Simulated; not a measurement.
Ti4AlN3: single-point calculation (part 1 of 2)

Ti4AlN3 (P6₃/mmc, 16 atoms in the cell), computed with DFT PBE, scalar-relativistic, plane waves, PAW, spin-polarised.

The structure derives from an entry of the Crystallography Open Database. Figures and captions count atoms from 1; the log counts them from 0 in places.

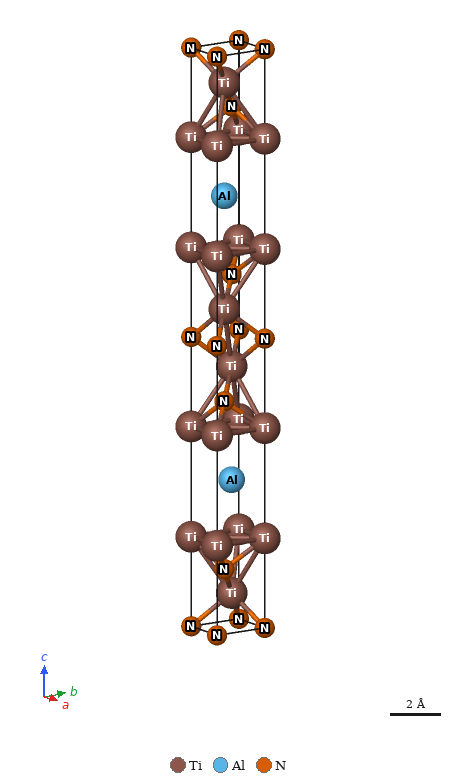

The input geometry (ball-and-stick view of the cell of the calculation, seen slightly off an axis). An atom can appear more than once, as a periodic image.

### Input
```yaml
crystal:
  lattice:
    - [2.9909991415, 0.0, 0.0]
    - [-1.4954995707, 2.5902812392, 0.0]
    - [0.0, 0.0, 23.396]
  atoms:
    - { symbol: Ti, position: [0.0, 0.0, 0.1547], spin: 1.0 }
    - { symbol: Ti, position: [0.0, 0.0, 0.6547], spin: 1.0 }
    - { symbol: Ti, position: [0.0, 0.0, 0.3453], spin: 1.0 }
    - { symbol: Ti, position: [0.0, 0.0, 0.8453], spin: 1.0 }
    - { symbol: Ti, position: [0.3333333333, 0.6666666667, 0.0542], spin: 1.0 }
    - { symbol: Ti, position: [0.6666666667, 0.3333333333, 0.5542], spin: 1.0 }
    - { symbol: Ti, position: [0.3333333333, 0.6666666667, 0.4458], spin: 1.0 }
    - { symbol: Ti, position: [0.6666666667, 0.3333333333, 0.9458], spin: 1.0 }
    - { symbol: Al, position: [0.3333333333, 0.6666666667, 0.25] }
    - { symbol: Al, position: [0.6666666667, 0.3333333333, 0.75] }
    - { symbol: "N", position: [0.0, 0.0, 0.0] }
    - { symbol: "N", position: [0.0, 0.0, 0.5] }
    - { symbol: "N", position: [0.6666666667, 0.3333333333, 0.10496] }
    - { symbol: "N", position: [0.3333333333, 0.6666666667, 0.60496] }
    - { symbol: "N", position: [0.6666666667, 0.3333333333, 0.39504] }
    - { symbol: "N", position: [0.3333333333, 0.6666666667, 0.89504] }
basis:
  ecutwfc: 420
kpoints:
  mp_grid: { grid: [6, 6, 1] }
hamiltonian:
  xc: pbe
scf:
  occupations: { method: gaussian, width: 0.1 }
  lower_state_search: "off"
output:
  forces: true
  stress: true
  eigenvalues: true
  populations: true
magnetization:
  spin_polarized: true
```

Run on 4 threads of Intel Xeon @ 2.50GHz (Skylake/Cascade Lake), 189 GiB of memory available, shared host.

Command:
```bash
dft run input.yaml --threads 4 --pin off --max-ram 9216MiB --backend cpu --events-out ev --progress --plain --runs-dir out
```

### What the program printed
```
Engine: dft, x86_64-unknown-linux-gnu
Pseudopotentials: kind: paw
Pseudopotential: Ti, paw, valence charge 12, recommended cutoff 420 eV (normal), Ti.paw
Pseudopotential: Al, paw, valence charge 3, recommended cutoff 420 eV (normal), Al.paw
Pseudopotential: N, paw, valence charge 5, recommended cutoff 420 eV (normal), N.paw
Functional definition: PBE
  parameter kappa = 0.804
  parameter beta = 0.06672455060314922
  exchange = pbe_x(kappa = kappa, mu = beta*pi^2/3)
  correlation = pbe_c(beta = beta)
Crystal: 16 atoms, lattice volume = 181.261 Å³
Basis set: ecut = 420 eV, 3427 PW (Γ), exchange–correlation on 40×40×320 points (8 copies of the dense FFT grid, shifted against one another)
Bands: 86, of which v1, the nominal top of the filled ones, is band 66 counted from 1 (65 counted from 0)
Symmetry: 24 space group operations
Space group: P63/mmc (ITA 194), of the structure as read, at distance tolerance 5.7e-5 Å
Magnetic group: BNS 194.263 (UNI 1493), of the structure as read, at distance tolerance 5.7e-5 Å
k-points: 7 of 36
Non-local potential: Ti, projectors of the file, l = 0: 3, l = 1: 2, l = 2: 3, l = 3: 1
Non-local potential: Al, projectors of the file, l = 0: 2, l = 1: 2, l = 2: 1
Non-local potential: N, projectors of the file, l = 0: 2, l = 1: 2, l = 2: 1
PAW form: soft (Blöchl's): semilocal exchange-correlation on the pseudo side does not see the compensation charge
PAW one-centre angular grid: Ti, 590 points (default); XC on 64 Gauss nodes
PAW one-centre angular grid: Al, 110 points (default); XC on 64 Gauss nodes
PAW one-centre angular grid: N, 110 points (default); XC on 64 Gauss nodes
Initial density: superposition of atomic densities (chi_scale 0.1, normalization cell, long waves of neutral atoms (reshape's long-wave potential 3.39 eV rms, cloud 2.31 Å wide))
Starting moments: Σ|m| = 8 μB on 8 of 16 sites
Initial wavefunctions: pseudopotential atomic-orbital guess
Functional: x = pbe(κ = 0.804, μ = 0.2195149727645171), c = pbe(β = 0.06672455060314922)
SCF iter   1: F=—  HF=-23400.757195 eV  |F-HF|=—  |Δ(HF+E_count)|=         —  Δρ=6.88e-2 (↑6.88e-2 ↓4.99e-2)  dr2=2.71e1  dr2_m=4.09e0  M=0.958 μB ∫|m|=1.886 μB  β_m=0.30  ethr=3.10e-3  ⟨swp⟩=5.0  Hψ=4480  notcnv=0
preconditioner: auto → Kerker (q_TF=auto, 2.588 Å⁻¹)  [metal: Δε(μ)=0.006 eV  Ē_g=8.238 eV  σ=0.100 eV  W_gap=0.03  n_scr=60 (ndim 8)  ℏωp=22.7 eV  f_vac=0.000  D(μ)=4.68/eV (n_scr^D=16)]
spin=Collinear: Kerker preconditioning applied to the charge; magnetization (m = ρ↑ − ρ↓) channel mixes plain (no charge-response kernel on spin).
SCF iter   2: F=—  HF=-23399.521885 eV  |F-HF|=—  |Δ(HF+E_count)|=    1.24e0  Δρ=4.29e-2 (↑4.29e-2 ↓3.53e-2)  dr2=4.36e0  dr2_m=2.20e0  M=0.768 μB ∫|m|=1.586 μB  β_m=0.30  ethr=3.10e-3  ⟨swp⟩=2.4  Hψ=1857  notcnv=0  defer=179
SCF iter   3: F=—  HF=-23399.599558 eV  |F-HF|=—  |Δ(HF+E_count)|=   7.77e-2  Δρ=2.91e-2 (↑2.90e-2 ↓2.91e-2)  dr2=9.26e-1  dr2_m=1.23e0  M=0.575 μB ∫|m|=1.276 μB  β_m=0.30  ethr=3.10e-3  ⟨swp⟩=2.4  Hψ=1271  notcnv=0  defer=179
SCF iter   4: F=—  HF=-23399.681490 eV  |F-HF|=—  |Δ(HF+E_count)|=   8.19e-2  Δρ=2.19e-2 (↑2.07e-2 ↓2.19e-2)  dr2=4.45e-1  dr2_m=7.31e-1  M=0.335 μB ∫|m|=0.946 μB  β_m=0.30  ethr=7.02e-4  ⟨swp⟩=3.2  Hψ=1990  notcnv=0  defer=179
SCF iter   5: F=—  HF=-23399.778225 eV  |F-HF|=—  |Δ(HF+E_count)|=   9.67e-2  Δρ=1.73e-2 (↑1.55e-2 ↓1.73e-2)  dr2=2.29e-1  dr2_m=4.27e-1  M=0.181 μB ∫|m|=0.707 μB  β_m=0.30  ethr=3.37e-4  ⟨swp⟩=2.1  Hψ=1514  notcnv=0  defer=179
SCF iter   6: F=—  HF=-23399.830163 eV  |F-HF|=—  |Δ(HF+E_count)|=   5.19e-2  Δρ=1.23e-2 (↑1.23e-2 ↓1.22e-2)  dr2=1.40e-2  dr2_m=2.46e-1  M=0.092 μB ∫|m|=0.531 μB  β_m=0.30  ethr=1.74e-4  ⟨swp⟩=2.0  Hψ=1382  notcnv=0  defer=179
SCF iter   7: F=—  HF=-23399.866255 eV  |F-HF|=—  |Δ(HF+E_count)|=   3.61e-2  Δρ=9.18e-3 (↑9.03e-3 ↓9.18e-3)  dr2=3.63e-3  dr2_m=1.38e-1  M=0.054 μB ∫|m|=0.412 μB  β_m=0.30  ethr=1.06e-5  ⟨swp⟩=2.1  Hψ=1509  notcnv=0  defer=179
Mixer restart at iter 7: flushing history
spin-set hold released at iteration 7 (site moments contracting): the magnetisation degrees of freedom join the quasi-Newton model from the next iteration; the mixer history was flushed
SCF iter   8: F=—  HF=-23399.887845 eV  |F-HF|=—  |Δ(HF+E_count)|=   2.16e-2  Δρ=6.80e-3 (↑6.79e-3 ↓6.80e-3)  dr2=2.43e-3  dr2_m=7.66e-2  M=0.034 μB ∫|m|=0.323 μB  β_m=0.65  ethr=2.75e-6  ⟨swp⟩=2.0  Hψ=1431  notcnv=0  defer=179
SCF iter   9: F=—  HF=-23399.915874 eV  |F-HF|=—  |Δ(HF+E_count)|=   2.80e-2  Δρ=7.23e-4 (↑4.65e-4 ↓7.23e-4)  dr2=9.05e-4  dr2_m=4.51e-4  M=0.000 μB ∫|m|=0.048 μB  β_m=0.70  ethr=1.84e-6  ⟨swp⟩=2.8  Hψ=1997  notcnv=0  defer=179
SCF iter  10: F=—  HF=-23399.916044 eV  |F-HF|=—  |Δ(HF+E_count)|=   1.70e-4  Δρ=4.18e-4 (↑4.18e-4 ↓3.04e-4)  dr2=1.34e-3  dr2_m=1.46e-4  M=0.000 μB ∫|m|=0.029 μB  β_m=0.76  ethr=6.86e-7  ⟨swp⟩=2.1  Hψ=1745  notcnv=0  defer=179
SCF iter  11: F=—  HF=-23399.916086 eV  |F-HF|=—  |Δ(HF+E_count)|=   4.22e-5  Δρ=2.05e-4 (↑2.05e-4 ↓8.38e-5)  dr2=6.44e-5  dr2_m=2.82e-5  M=0.000 μB ∫|m|=0.014 μB  β_m=0.82  ethr=6.86e-7  ⟨swp⟩=2.0  Hψ=1295  notcnv=0  defer=179
SCF iter  12: F=—  HF=-23399.916055 eV  |F-HF|=—  |Δ(HF+E_count)|=   3.17e-5  Δρ=8.23e-5 (↑4.97e-5 ↓8.23e-5)  dr2=9.95e-5  dr2_m=1.18e-6  M=0.000 μB ∫|m|=0.003 μB  β_m=0.82  ethr=4.88e-8  ⟨swp⟩=2.0  Hψ=1762  notcnv=0  defer=179
SCF iter  13: F=—  HF=-23399.916049 eV  |F-HF|=—  |Δ(HF+E_count)|=   5.38e-6  Δρ=1.62e-5 (↑1.62e-5 ↓1.55e-5)  dr2=1.30e-5  dr2_m=5.42e-8  M=0.000 μB ∫|m|=0.000 μB  β_m=0.76  ethr=4.88e-8  ⟨swp⟩=2.0  Hψ=1279  notcnv=0  defer=179
SCF iter  14: F=—  HF=-23399.916049 eV  |F-HF|=—  |Δ(HF+E_count)|=   3.23e-7  Δρ=1.28e-5 (↑1.28e-5 ↓1.06e-5)  dr2=4.93e-6  dr2_m=1.61e-8  M=-0.000 μB ∫|m|=0.000 μB  β_m=0.64  ethr=9.86e-9  ⟨swp⟩=1.0  Hψ=1025  notcnv=0  defer=179
SCF iter  15: F=—  HF=-23399.916049 eV  |F-HF|=—  |Δ(HF+E_count)|=   2.74e-7  Δρ=3.07e-6 (↑2.92e-6 ↓3.07e-6)  dr2=1.44e-7  dr2_m=1.15e-8  M=-0.000 μB ∫|m|=0.000 μB  β_m=0.75  ethr=3.74e-9  ⟨swp⟩=1.8  Hψ=1108  notcnv=0  defer=179
iter 16 did not close the SCF: its close was put off for a magnetic moment that had not settled (scf_convergence_deferred on its scf_iter line)
SCF iter  16: F=-23399.916049 eV  HF=-23399.916049 eV  |F-HF|=1.64e-9  |Δ(HF+E_count)|=   1.31e-8  Δρ=5.59e-7 (↑5.57e-7 ↓5.59e-7)  dr2=2.14e-9  dr2_m=1.77e-10  M=-0.000 μB ∫|m|=0.000 μB  β_m=0.83  ethr=7.58e-11  ⟨swp⟩=10.6  Hψ=4497  notcnv=0
SCF iter  17: F=-23399.916049 eV  HF=-23399.916049 eV  |F-HF|=7.64e-11  |Δ(HF+E_count)|=  2.58e-10  Δρ=1.18e-7 (↑1.18e-7 ↓1.06e-7)  dr2=1.14e-10  dr2_m=1.32e-11  M=0.000 μB ∫|m|=0.000 μB  ethr=1.62e-12  ⟨swp⟩=1.0  Hψ=2762  notcnv=0
WARN: the starting moments were not kept: the SCF closed with an absolute magnetisation of 9.9e-6 μB, where they sum to 8 μB in size (8 sites). That is at most 0.1 of that sum. Measured as dr2_m measures the in/out step, that magnetisation stands 3.8e-12 eV from none, at or under the dr2_threshold of 1.0e-7 eV: it is no larger than a step whose dr2_m would equal this threshold. The system may hold no moment; this SCF shows only that its start led to no more than that. To try another start: raise the starting moments (crystal.atoms[].spin, magnetization.per_species, magnetization.initial_magnetization, or on a non-collinear deck that types none of these the spinor_matrix: blocks that start its atoms; where the total moment is fixed, keep their sum and leave initial_magnetization as it is; typed ones take the place of any that the run laid by itself, positive ones on a crystal's lanthanoids without a Hubbard term where scf.initial_density.shell_occupations: [] is typed) or, if the notice of its spin-set hold's release reads "site moments contracting" or "site moments show no strong build", lengthen the hold (scf.mixing.spin_hold: { on: { confirm: 4 } }). Each may lead to a state that holds a moment. A second SCF, from the converged charge density, with the starting moments and any scf.initial_density.shell_occupations laid on it anew, would have followed, and was not run: the deck does not ask for one (magnetization.retry_lost_moments is false, the default). To let it run, set magnetization.retry_lost_moments: true and run the deck again, where that key's refused combinations let it; where memory then withholds it, that run's warning says so.
SCF 1 converged in 17 iterations: F = -23399.916049 eV  dr2 = 1.14e-10
  greatest PAW one-centre occupation: 0.999 electrons in one spin orbital (limit 2), on the Ti atom at site 7 (counted from 0), in its partial waves of l = 0
```

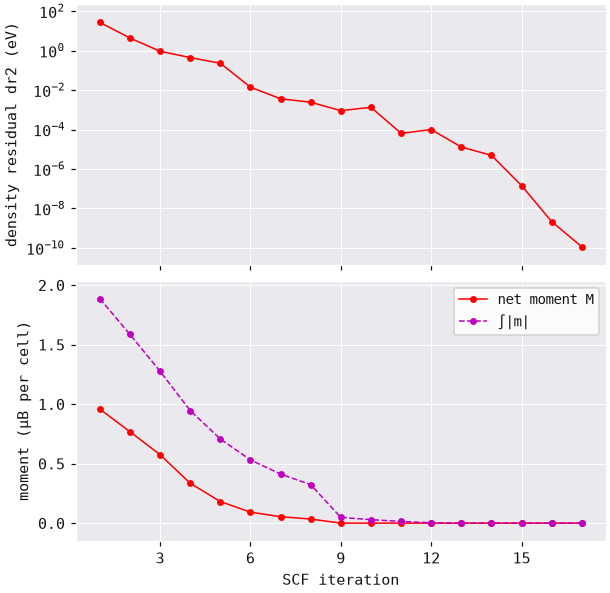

Convergence of the self-consistent field: density residual dr2 and magnetic moment against the SCF iteration. The residual falls almost steadily, with no more than small rises. The net moment goes from 1.0 to 0.0 μB per cell, and ∫|m| falls to zero.

```
SCF converged after 17 iterations
Magnetization: 0.0000 μB (66.0000 up, 66.0000 down)
Absolute magnetization: 0.0000 μB (∫|ρ↑−ρ↓|, with the PAW one-centre terms)
Spin contamination: 0.0000 ħ² per cell (⟨S²⟩ above its minimum at these occupations)
Per-site moments (μB) at R_I (Å): [(7.208055169207375e-7, 0.8589774091193191), (7.208055169284693e-7, 0.8589774091193181), (7.208055168759019e-7, 0.8589774091193189), (7.208055168723819e-7, 0.8589774091193185), (-2.395168533488399e-7, 0.8645171245284566), (-2.3951685334336655e-7, 0.8645171245284571), (-2.395168533009765e-7, 0.8645171245284566), (-2.3951685332581385e-7, 0.8645171245284571), (-4.178154094992636e-7, 1.1633168806060996), (-4.1781540959713344e-7, 1.1633168806060996), (5.156233895706948e-7, 0.8837526890688879), (5.156233895939337e-7, 0.8837526890688879), (-1.0716893917299288e-7, 0.8589774091193191), (-1.0716893920244125e-7, 0.8589774091193181), (-1.0716893921501586e-7, 0.8589774091193189), (-1.0716893918365162e-7, 0.8589774091193185)]
Free energy (F): -23399.916049 eV
Harris-Foulkes:  -23399.916049 eV  (|F-HF|=7.64e-11)
Internal energy: -23399.913090 eV  (E = F + TS)
E sigma→0 (E₀):  -23399.914569 eV
Entropy (-TS):   -0.002958 eV (-0.185 meV/atom)
Fermi energy:    14.643826 eV
--- Per-component energies (eV) ---
  E_band       = -1017.116677
  E_kinetic    = 3031.649358
  E_local      = -13013.929229  (includes V_loc(G=0)·N_el)
  E_nonlocal   = 344.412934
  E_hartree    = 5807.575446
  E_xc         = -1234.559751
  E_vxc        = -1512.375707  (∫ρ·V_xc dr)
  E_paw        = -10074.874256  (= ΣΔE_a)
  E_vpaw       = -1482.027224  (= ΣTr[D̂ρ^β])
  E_aug_tail   = 0.001387  (compensation charges beyond the density's cutoff)
  E_ewald      = -8260.188980
  E_smearing   = -0.002958  (= −TS)
  E_closure    = 0.000000  (closes the sum)
  Σ components = -23399.916049   (vs F -23399.916049, Δ=0.00e0)
```
